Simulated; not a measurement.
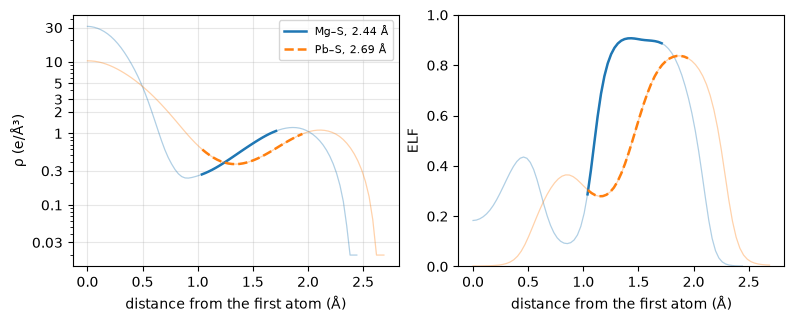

Figure. Mg15PbS16 (cell charge +1, with a compensating background) (cell with a defect). Valence charge density (pseudo) and electron localisation function along straight lines between neighbouring atoms. Thin, pale parts lie inside the atomic spheres.

Spin-polarised.

Computed with DFT PBE, scalar-relativistic, plane waves, PAW.

In a PAW calculation such maps are meaningful between the atoms, not at the nuclei.

```cif
data_structure
_symmetry_space_group_name_H-M 'P 1'
_symmetry_Int_Tables_number 1
_cell_length_a 9.8679
_cell_length_b 9.8679
_cell_length_c 9.8679
_cell_angle_alpha 109.471
_cell_angle_beta 109.471
_cell_angle_gamma 109.471
_cell_volume 739.69
loop_
_atom_site_label
_atom_site_type_symbol
_atom_site_fract_x
_atom_site_fract_y
_atom_site_fract_z
_atom_site_occupancy
Pb1 Pb 0.00000 0.25000 0.75000 1
Mg1 Mg 0.25738 0.99731 0.75000 1
Mg2 Mg 0.00000 0.50738 0.49731 1
Mg3 Mg 0.25738 0.25000 0.49731 1
Mg4 Mg 0.48993 0.99262 0.49262 1
Mg5 Mg 0.50000 0.75000 0.75000 1
Mg6 Mg 0.74731 0.50738 0.75000 1
Mg7 Mg 0.00000 0.99731 0.00738 1
Mg8 Mg 0.00000 0.75000 0.25000 1
Mg9 Mg 0.25269 0.50269 0.26007 1
Mg10 Mg 0.50000 0.25000 0.25000 1
Mg11 Mg 0.74262 0.99262 0.23993 1
Mg12 Mg 0.74262 0.73993 0.49262 1
Mg13 Mg 0.25269 0.76007 0.00269 1
Mg14 Mg 0.51007 0.50269 0.00269 1
Mg15 Mg 0.74731 0.25000 0.00738 1
S1 S 0.72754 0.25000 0.75000 1
S2 S 0.00000 0.97754 0.75000 1
S3 S 0.74946 0.49701 0.49946 1
S4 S 0.00000 0.25000 0.47754 1
S5 S 0.24701 0.99946 0.49946 1
S6 S 0.25054 0.74755 0.75000 1
S7 S 0.49755 0.50054 0.75000 1
S8 S 0.74946 0.99946 0.99701 1
S9 S 0.75299 0.75245 0.25245 1
S10 S 0.00000 0.50054 0.24755 1
S11 S 0.25054 0.25000 0.24755 1
S12 S 0.50245 0.00299 0.25245 1
S13 S 0.50245 0.75245 0.50299 1
S14 S 0.00000 0.74755 0.00054 1
S15 S 0.27246 0.52246 0.02246 1
S16 S 0.49755 0.25000 0.00054 1
```

> Compare the contacts.

Mg–S (2.44 Å): ρ is about 0.37 e/Å³ halfway; the ELF peaks at about 0.90 in the valence shell of S, 1.0 Å from its nucleus, and falls to about 0.10 next to Mg (a largely ionic contact).
Pb–S (2.69 Å): ρ is about 0.37 e/Å³ halfway; the ELF peaks at about 0.85 in the valence shell of S, 0.8 Å from its nucleus, and drops to about 0.30 between the two atoms.

The PBE relaxation behind this (32 atoms in its input) needed 99 s (wall time) on 4 threads of Arm Neoverse V1, with a peak memory of 2.4 GiB. The command was `dft run input.yaml --threads 4 --pin off --max-ram 6144MiB --backend cpu --events-out ev --progress --plain --runs-dir out`. The host was shared, and the program was a development build.
